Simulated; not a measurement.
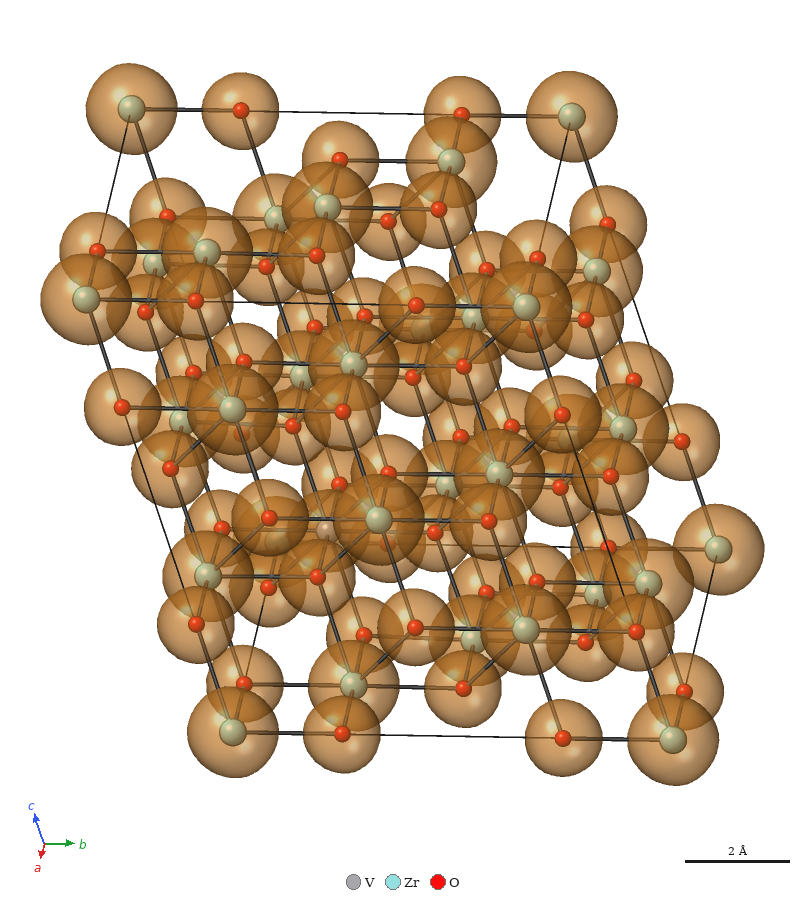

Zr$_{15}$VO$_{32}$ (cell with a defect). Isosurface of the valence charge density (pseudo) at 1 e/Å³ (orange), seen at an oblique angle. Sticks mark near contacts.

Spin-polarised.

Theory: DFT PBE, scalar-relativistic, plane waves, PAW.

In a PAW calculation such maps are meaningful between the atoms, not at the nuclei.

Question: How is the density connected at this value?

Answer: At this value the density breaks into separate islands; it holds about 65 % of the electrons treated as valence (semicore included). It bridges none of the near contacts. It is pinched off along the sampled V–O (2.14 Å) and Zr–O (2.21 Å) contacts. On the grid the lowest density along these lines, outside the cores, is 0.45 e/Å³ (V–O, 2.14 Å) and 0.51 e/Å³ (Zr–O, 2.21 Å).

Question: Does the calculation give a band gap?

Answer: It has no gap at the Fermi level at this level of theory.

Question: Which magnetic arrangement did the calculation end in?

Answer: A single local moment; site moments V: +0.9 μB in one cell of 48 atoms.

A run of the PBE relaxation behind this (48 atoms in its input) needed 43 s of wall time on 4 threads of Arm Neoverse V1, with a peak memory of 2.3 GiB. The command was `dft run input.yaml --threads 4 --pin off --max-ram 6144MiB --backend cpu --events-out ev --progress --plain --runs-dir out`. The host was shared, and the program was a development build.
